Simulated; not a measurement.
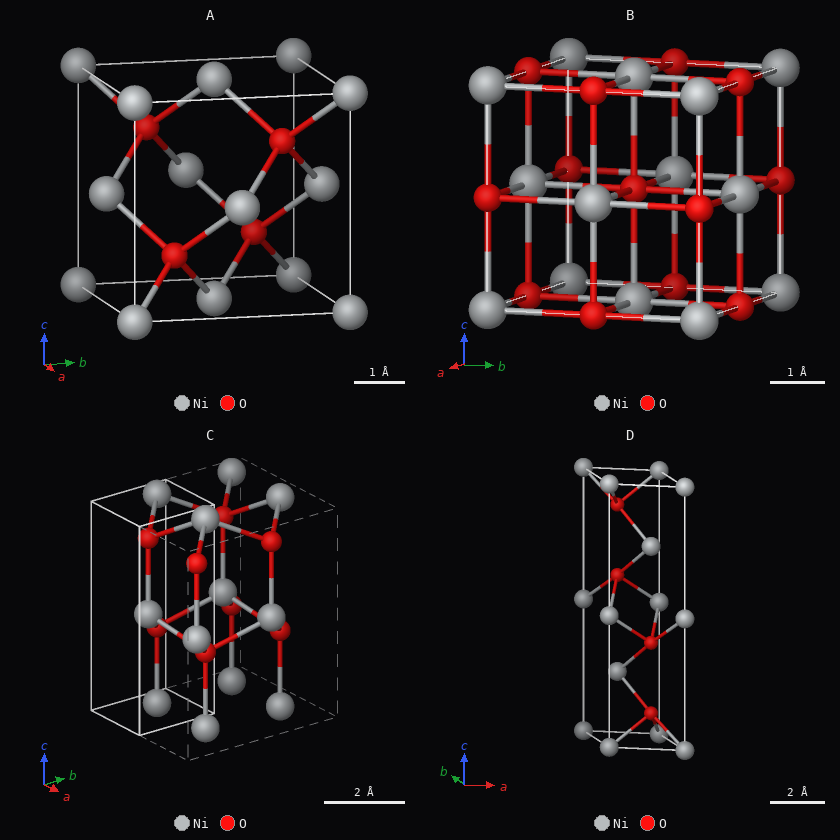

Four structures of NiO, each relaxed to rest (conventional cells in solid outline, small ones repeated, each panel with its own scale). Method: DFT PBE, scalar-relativistic, plane waves, PAW, with collinear spins.

What are the structures shown?

Answer. A: zinc blende (sphalerite type), F-43m; B: rock salt (NaCl type), Fm-3m; C: wurtzite, P6_3mc; D: 8 atoms a cell on a primitive hexagonal lattice, P6_3/mmc.

Which of these is lowest in energy, and how far above it do the others lie?

Answer. A, then C (+23 meV/atom), B (+67 meV/atom) and D (+100 meV/atom), energies at zero smearing.

Collect the results in a table.

Answer.
| panel | structure | E − E(lowest) (meV/atom) | volume (Å³/atom) | gap (eV) |
| --- | --- | --- | --- | --- |
| A | F-43m | 0 | 11.2 | metal |
| C | P6_3mc | 23 | 11.2 | metal |
| B | Fm-3m | 67 | 9.4 | metal |
| D | P6_3/mmc | 100 | 9.3 | metal |

Some of these may be structure types tried for this composition rather than known phases, and the most stable form need not be among them. Gaps are taken on the k-mesh, the band path or extra points of each run.

Wall time of the runs: PBE cell relaxation (3 runs, 2 to 8 atoms), 45 s to 6.4 min each on one thread; PBE single point (8 atoms), 2 min on 2 threads. They ran on various Arm Neoverse and Intel Xeon processors. Each time covers all that its run computed. The hosts were shared, so the times are rough. The program was a development build.
